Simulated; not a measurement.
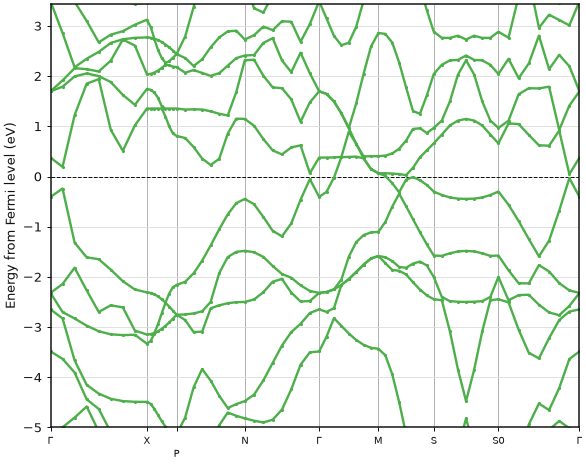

Band structure. Energies are counted from the Fermi level. The path runs straight from each named point to the next.

### Which of these calculations gave it?
A. NbGa₃, space group I4/mmm (No. 139), 4 atoms in the cell; LDA
B. AlAs, space group F-43m, 2 atoms in the cell; PBE
C. Sn, space group I4_1/amd (No. 141), 2 atoms in the cell; PBE

A. A metal: bands cross the Fermi level along this path. At S0 the nearest levels lie 0.30 eV below and 0.66 eV above the Fermi level. A body-centred tetragonal lattice: the path Γ–X–P–N–Γ–M–S–S0–Γ runs through the special points of its Brillouin zone.

Method: DFT, LDA, all-electron PAW with datasets made for the crystal, scalar-relativistic, no spin polarisation, 12×12×12 k mesh, 260 eV cutoff.

The cell is at −6 GPa in this functional.

Time and hardware: 3 timed runs behind this (inputs of 2 to 4 atoms) took 7.2 to 54 s of wall time each, on one thread of Intel Xeon 6975P-C (Granite Rapids), where recorded. Some hosts were shared, and the program was a development build.
